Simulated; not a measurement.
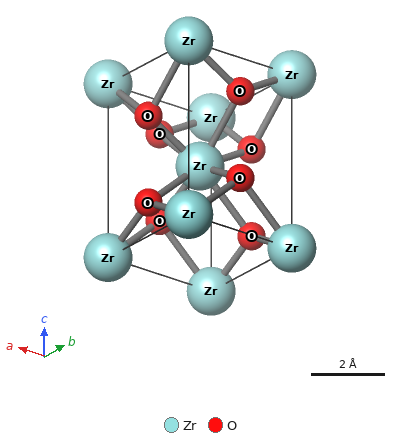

*The input geometry (ball-and-stick view of the cell of the calculation, seen at an oblique angle). An atom can appear more than once, as a periodic image.*

Band-structure calculation of ZrO$_{2}$

- system: ZrO$_{2}$ (6 atoms in the cell)
- method: DFT PBE, spin-orbit coupling, plane waves, PAW

The structure derives from an entry of the Crystallography Open Database.

Output
```
scf.n_extra_bands = 38 over 48 filled bands (N_el = 48.0): the run solves 86 bands
Engine: dft, aarch64-unknown-linux-gnu
Pseudopotentials: kind: paw_fr
Pseudopotential: Zr, paw_fr, valence charge 12, recommended cutoff 420 eV (normal), Zr.paw#standard-fr
Pseudopotential: O, paw_fr, valence charge 6, recommended cutoff 420 eV (normal), O.paw#standard-fr
Functional definition: PBE
  parameter kappa = 0.804
  parameter beta = 0.06672455060314922
  exchange = pbe_x(kappa = kappa, mu = beta*pi^2/3)
  correlation = pbe_c(beta = beta)
non-collinear run that drives no moment, with spin-orbit: no starting moment large enough to seed its density (crystal.atoms[].spin), no starting occupations that ask for one, no magnetisation constraint and no magnetic field, so the semilocal B_xc is pinned to zero
Crystal: 6 atoms, lattice volume = 69.264 Å³
Basis set: ecut = 420 eV, 1345 PW (Γ), exchange–correlation on 50×50×72 points (8 copies of the dense FFT grid, shifted against one another)
Bands: 86, of which v1, the nominal top of the filled ones, is band 48 counted from 1 (47 counted from 0)
Symmetry: 16 space group operations + 16 with time reversal
Magnetic group: BNS 137.508 (UNI 1168), of the structure as read, at distance tolerance 4.1e-5 Å
k-points: 30 of 144
Projection manifold: j_resolved (fully-relativistic pseudo-atomic orbitals)
Non-local potential: Zr, projectors of the file, l = 0: 3, l = 1: 4, l = 2: 4, l = 3: 4
Non-local potential: O, projectors of the file, l = 0: 2, l = 1: 4, l = 2: 2
PAW form: soft (Blöchl's): semilocal exchange-correlation on the pseudo side does not see the compensation charge
PAW one-centre angular grid: Zr, 590 points (default); XC on 64 Gauss nodes
PAW one-centre angular grid: O, 110 points (default); XC on 64 Gauss nodes
Initial density: read from a saved state, or passed on in memory by an earlier SCF of this step, an earlier step, the calling program or the single point that the run made first
Initial wavefunctions: pseudopotential atomic-orbital guess
Functional: x = pbe(κ = 0.804, μ = 0.2195149727645171), c = pbe(β = 0.06672455060314922)
iter 1 solved again at ethr=3.03e-7 eV; its pass at ethr=3.10e-3 eV (dr2=1.45e-4 eV) is discarded
SCF iter   1: F=—  HF=-10649.561729 eV  |F-HF|=—  |Δ(HF+E_count)|=         —  Δρ=9.15e-7  dr2=2.18e-10  dr2_m=0.00e0 (ungated)  ethr=3.03e-7  |M|=0.00e0 ∫|m|=0.00e0 μB  |m|>n=0.0e0 m-floor=0.0e0 τ_xc=0.0e0  β_m=0.30  ⟨swp⟩=7.7  Hψ=9814  notcnv=0  defer=14
eigensolver tolerance schedule: the retry pair's looser diagonalisation over-reported the residual by 666387.58 of it (diagonalisation noise at an unbounded share of the residual, at the tolerance the schedule requests for it); recorded, not acted on — ethr = c·dr2/N_el stays at c = 1.0e-1
preconditioner: auto → Resta (q_TF=auto, 2.567 Å⁻¹)  ε∞=2.8  [insulator: Δε(μ)=4.059 eV  Ē_g=21.796 eV  σ=0.050 eV  W_gap=1.00  n_scr=20 (ndim 8)  ℏωp=29.6 eV  f_vac=0.019  D(μ)=0.00/eV (n_scr^D=0)  ε∞_Penn≈2.8]
spin=Noncollinear: Resta preconditioning applied to the charge; magnetization (m_x, m_y, m_z) channels mix plain (no charge-response kernel on spin).
SCF iter   2: F=—  HF=-10649.561731 eV  |F-HF|=—  |Δ(HF+E_count)|=   2.32e-6  Δρ=4.49e-7  dr2=1.03e-10  dr2_m=0.00e0 (ungated)  ethr=1.00e-12  |M|=0.00e0 ∫|m|=0.00e0 μB  |m|>n=0.0e0 m-floor=0.0e0 τ_xc=0.0e0  β_m=0.28  ⟨swp⟩=13.1  Hψ=7965  notcnv=0
SCF iter   3: F=-10649.561731 eV  HF=-10649.561731 eV  |F-HF|=7.64e-11  |Δ(HF+E_count)|=  2.73e-11  Δρ=3.71e-7  dr2=7.60e-11  dr2_m=0.00e0 (ungated)  ethr=1.00e-12  |M|=0.00e0 ∫|m|=0.00e0 μB  |m|>n=0.0e0 m-floor=0.0e0 τ_xc=0.0e0  ⟨swp⟩=3.0  Hψ=3907  notcnv=0
SCF 1 converged in 3 iterations: F = -10649.561731 eV  dr2 = 7.60e-11
  greatest PAW one-centre occupation: 0.995 electrons in one spin orbital (limit 2), on the Zr atom at site 1 (counted from 0), in its partial waves of l = 0
NSCF: frozen V_eff on 93 k-points
NSCF: frozen V_eff on 60 k-points
SCF converged after 3 iterations
Magnetization: |M| = 0.0000 μB,  M = (+0.0000, +0.0000, +0.0000) μB
Absolute magnetization: 0.0000 μB (∫|m|)
  site 0: m = (+0.0000, +0.0000, +0.0000) μB, |m| = 0.0000 μB  (R = 0.86 Å)
  site 1: m = (+0.0000, +0.0000, +0.0000) μB, |m| = 0.0000 μB  (R = 0.86 Å)
  site 2: m = (+0.0000, +0.0000, +0.0000) μB, |m| = 0.0000 μB  (R = 0.86 Å)
  site 3: m = (+0.0000, +0.0000, +0.0000) μB, |m| = 0.0000 μB  (R = 0.86 Å)
  site 4: m = (+0.0000, +0.0000, +0.0000) μB, |m| = 0.0000 μB  (R = 0.86 Å)
  site 5: m = (+0.0000, +0.0000, +0.0000) μB, |m| = 0.0000 μB  (R = 0.86 Å)
Free energy (F): -10649.561731 eV
Harris-Foulkes:  -10649.561731 eV  (|F-HF|=7.64e-11)
Internal energy: -10649.561731 eV  (E = F + TS)
E sigma→0 (E₀):  -10649.561731 eV
Fermi energy:    12.739798 eV
--- Per-component energies (eV) ---
  E_band       = -163.017588
  E_kinetic    = 1372.170470
  E_local      = -2392.141411  (includes V_loc(G=0)·N_el)
  E_nonlocal   = 343.123041
  E_hartree    = 789.081999
  E_xc         = -622.838718
  E_vxc        = -764.170330  (∫ρ·V_xc dr)
  E_paw        = -6539.342759  (= ΣΔE_a)
  E_vpaw       = -300.173198  (= ΣTr[D̂ρ^β])
  E_aug_tail   = 0.010040  (compensation charges beyond the density's cutoff)
  E_ewald      = -3599.624394
  E_smearing   = -0.000000  (= −TS)
  E_closure    = 0.000000  (closes the sum)
  Σ components = -10649.561731   (vs F -10649.561731, Δ=0.00e0)
--- Forces (eV/Å), atoms counted from 1 ---
  atom   1  Zr     0.00000000     0.00000000     0.00000000
  atom   2  Zr     0.00000000     0.00000000     0.00000000
  atom   3  O      0.00000000     0.00000000    -0.00179922
  atom   4  O      0.00000000     0.00000000    -0.00179922
  atom   5  O      0.00000000     0.00000000     0.00179922
  atom   6  O      0.00000000     0.00000000     0.00179922
  max |Σ_I F_I| component: 4.86e-17 eV/Å
--- Stress (GPa, compression-positive) ---
        0.013738       0.000000       0.000000
        0.000000       0.013738       0.000000
        0.000000       0.000000      -0.027439
  P = ⅓ Tr σ = 0.0000 GPa (0.000 kbar)
--- Band table (eV; the first three rows and the last of 30) ---
  k-point 0: bands = ["-36.7305", "-36.7305", "-36.6853", "-36.6853", "-16.0988", "-16.0988", "-15.8419", "-15.8419", "-14.5244", "-14.5244", "-14.1945", "-14.1945", "-14.0863", "-14.0863", "-14.0548", "-14.0548", "-6.6842", "-6.6842", "-5.5145", "-5.5145", "-4.9842", "-4.9842", "-4.6845", "-4.6845", "6.0686", "6.0686", "6.2438", "6.2438", "6.4329", "6.4329", "6.4441", "6.4441", "8.3731", "8.3731", "8.4597", "8.4597", "9.3806", "9.3806", "9.3998", "9.3998", "9.8765", "9.8765", "10.5582", "10.5582", "10.6322", "10.6322", "10.6377", "10.6377", "14.7685", "14.7685", "15.2905", "15.2905", "15.8828", "15.8828", "16.1526", "16.1526", "17.2557", "17.2557", "17.4645", "17.4645", "18.5899", "18.5899", "18.6344", "18.6344", "20.0786", "20.0786", "20.1170", "20.1170", "20.5623", "20.5623", "24.0591", "24.0591", "24.1242", "24.1242", "25.3041", "25.3041", "26.1088", "26.1088", "26.2581", "26.2581", "26.9827", "26.9827", "27.8061", "27.8061", "27.8399", "27.8399"]
  k-point 1: bands = ["-36.7239", "-36.7239", "-36.6920", "-36.6920", "-16.0604", "-16.0604", "-15.8787", "-15.8787", "-14.4696", "-14.4696", "-14.1745", "-14.1745", "-14.1611", "-14.1611", "-14.0755", "-14.0755", "-6.4509", "-6.4509", "-5.4014", "-5.4014", "-5.2641", "-5.2641", "-4.8075", "-4.8075", "6.4987", "6.4987", "6.6009", "6.6009", "6.6047", "6.6047", "6.7845", "6.7845", "7.8308", "7.8308", "7.8767", "7.8767", "9.1301", "9.1301", "9.7329", "9.7329", "9.8320", "9.8320", "9.8404", "9.8404", "10.6662", "10.6662", "10.6731", "10.6731", "14.9104", "14.9104", "15.5182", "15.5182", "15.6942", "15.6942", "16.1117", "16.1117", "17.8751", "17.8751", "18.2838", "18.2838", "18.6824", "18.6824", "18.7289", "18.7289", "19.7520", "19.7520", "19.7941", "19.7941", "20.2434", "20.2434", "21.4374", "21.4374", "25.1444", "25.1444", "26.3213", "26.3213", "26.4367", "26.4367", "26.5737", "26.5737", "27.4222", "27.4222", "27.6472", "27.6472", "27.6782", "27.6782"]
  k-point 2: bands = ["-36.7079", "-36.7079", "-36.7079", "-36.7079", "-15.9688", "-15.9688", "-15.9688", "-15.9688", "-14.3255", "-14.3255", "-14.3255", "-14.3255", "-14.1251", "-14.1251", "-14.1251", "-14.1251", "-5.8762", "-5.8762", "-5.8762", "-5.8762", "-5.1133", "-5.1133", "-5.1133", "-5.1133", "6.9792", "6.9792", "6.9792", "6.9792", "7.2328", "7.2328", "7.2328", "7.2328", "7.6801", "7.6801", "7.6801", "7.6801", "8.1378", "8.1378", "8.1378", "8.1378", "10.1261", "10.1261", "10.1261", "10.1261", "10.7071", "10.7071", "10.7071", "10.7071", "15.2793", "15.2793", "15.2793", "15.2793", "15.9449", "15.9449", "15.9449", "15.9449", "18.9447", "18.9447", "18.9447", "18.9447", "19.1379", "19.1379", "19.1379", "19.1379", "19.3134", "19.3134", "19.3134", "19.3134", "19.6666", "19.6666", "19.6666", "19.6666", "25.5366", "25.5366", "25.5366", "25.5366", "27.1003", "27.1003", "27.1003", "27.1003", "27.2057", "27.2057", "27.2057", "27.2057", "30.1116", "30.1116"]
  k-point 29: bands = ["-36.6770", "-36.6770", "-36.6770", "-36.6770", "-16.1414", "-16.1414", "-16.1414", "-16.1414", "-14.5789", "-14.5789", "-14.5789", "-14.5789", "-14.3306", "-14.3306", "-14.3306", "-14.3306", "-5.0558", "-5.0558", "-5.0558", "-5.0558", "-4.9393", "-4.9393", "-4.9393", "-4.9393", "6.6107", "6.6107", "6.6107", "6.6107", "6.9960", "6.9960", "6.9960", "6.9960", "8.9654", "8.9654", "8.9654", "8.9654", "9.0180", "9.0180", "9.0180", "9.0180", "9.2208", "9.2208", "9.2208", "9.2208", "10.6087", "10.6087", "10.6087", "10.6087", "15.8119", "15.8119", "15.8119", "15.8119", "16.4285", "16.4285", "16.4285", "16.4285", "16.9595", "16.9595", "16.9595", "16.9595", "17.0132", "17.0132", "17.0132", "17.0132", "18.8351", "18.8351", "18.8351", "18.8351", "23.6946", "23.6946", "23.6946", "23.6946", "26.3410", "26.3410", "26.3410", "26.3410", "26.6125", "26.6125", "26.6125", "26.6125", "26.7529", "26.7529", "26.7529", "26.7529", "31.1024", "31.1024"]
--- Löwdin populations: 6 sites ---
  site symbol       q [e]
     0     Zr     10.5425
     1     Zr     10.5425
     2      O      6.6787
     3      O      6.6787
     4      O      6.6787
     5      O      6.6787
  spilling = 0.004169 (of n_electrons = 48.000000)
```

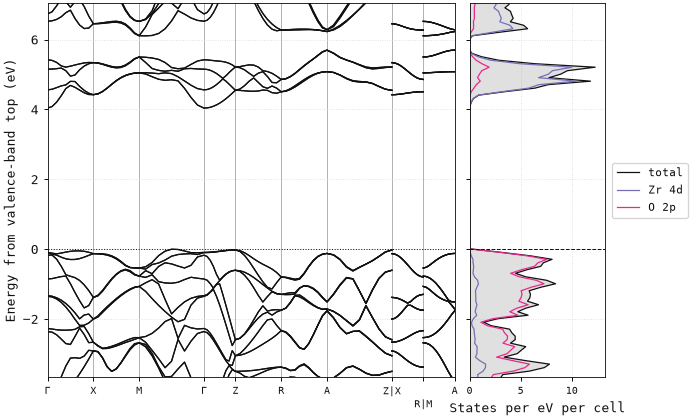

*Band structure along Γ–X–M–Γ–Z–R–A–Z|X–R|M–A and density of states (projected on Löwdin-orthogonalised atomic shells), with energies from the valence-band top.*

There is a gap of 4.04 eV on this path, indirect, from between M and Γ to Γ.

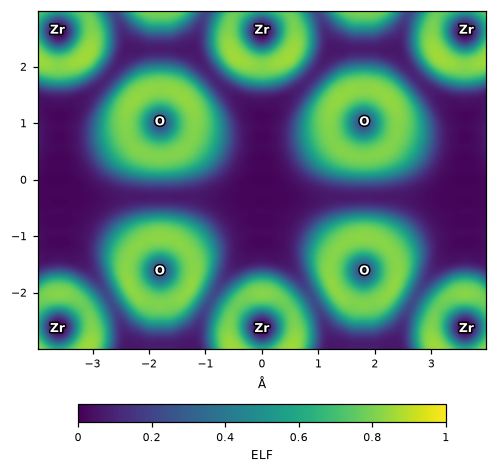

*ELF on the (010) plane of the conventional cell.*

Atoms in the plane: Zr and O. Zr–O (2.08 Å): the ELF peaks at about 0.85 in the valence shell of O, 0.6 Å from its nucleus, and drops to about 0.25 between the two atoms. The strong features right at Zr lie inside the PAW spheres (semicore, d or f shells) and say nothing about bonding. In a PAW calculation such maps are meaningful between the atoms, not at the nuclei.

The run was set up as follows.

Input
```yaml
crystal:
  lattice:
    - [3.6208211003, 0.0, 0.0]
    - [0.0, 3.6208211003, 0.0]
    - [0.0, 0.0, 5.2831522578]
  atoms:
    - { symbol: Zr, position: [0.0, 0.0, 0.0] }
    - { symbol: Zr, position: [0.5, 0.5, 0.5] }
    - { symbol: O, position: [0.0, 0.5, 0.1928116375] }
    - { symbol: O, position: [0.0, 0.5, 0.6928116375] }
    - { symbol: O, position: [0.5, 0.0, 0.3071883625] }
    - { symbol: O, position: [0.5, 0.0, 0.8071883625] }
basis:
  ecutwfc: 420
  ecutrho_ratio: 4
kpoints:
  mp_grid: { grid: [6, 6, 4] }
  band_path:
    path:
      - [[0.0, 0.0, 0.0], [0.0, 0.5, 0.0], [0.5, 0.5, 0.0], [0.0, 0.0, 0.0], [0.0, 0.0, 0.5], [0.0, 0.5, 0.5], [0.5, 0.5, 0.5], [0.0, 0.0, 0.5]]
      - [[0.0, 0.5, 0.0], [0.0, 0.5, 0.5]]
      - [[0.5, 0.5, 0.0], [0.5, 0.5, 0.5]]
    npoints: 10
hamiltonian:
  xc: pbe
scf:
  occupations: { method: gaussian, width: 0.05 }
  n_extra_bands: 38
output:
  forces: true
  stress: true
  eigenvalues: true
  populations: true
  dos: { projected: true, de: 0.02, nscf_kmesh: { grid: [9, 9, 6] } }
  bader: false
  write_density: true
  write_potential: true
  elf: true
  volumetric_format: npy
magnetization:
  noncollinear: true
  spin_orbit: true
checkpoint:
  read: start.run
  write: ck
  compress: false
  write_wavefunctions: false
  write_every: 100000
```

Run as:
```bash
dft run input.yaml --threads 4 --pin off --max-ram 7168MiB --backend cpu --events-out ev --progress --plain --runs-dir out
```

Results in brief

```tsv
quantity	value
outcome	converged
space group (tolerance 0.01 Å)	P4₂/nmc (137)
electrons treated	48
free energy	−10649.5617 eV
Fermi energy	12.740 eV
gap on the k-point mesh	4.06 eV
gap on the band path	4.04 eV
net moment of the cell	0.00 μB
integrated absolute moment	0.00 μB
pressure	0.00 GPa
largest force (length of the vector)	0.002 eV/Å
hardware	4 threads of Arm Neoverse V2, 24 GiB of memory available, shared host
wall time	71 s (CPU time 4.7 min)
peak memory	1.1 GiB
```
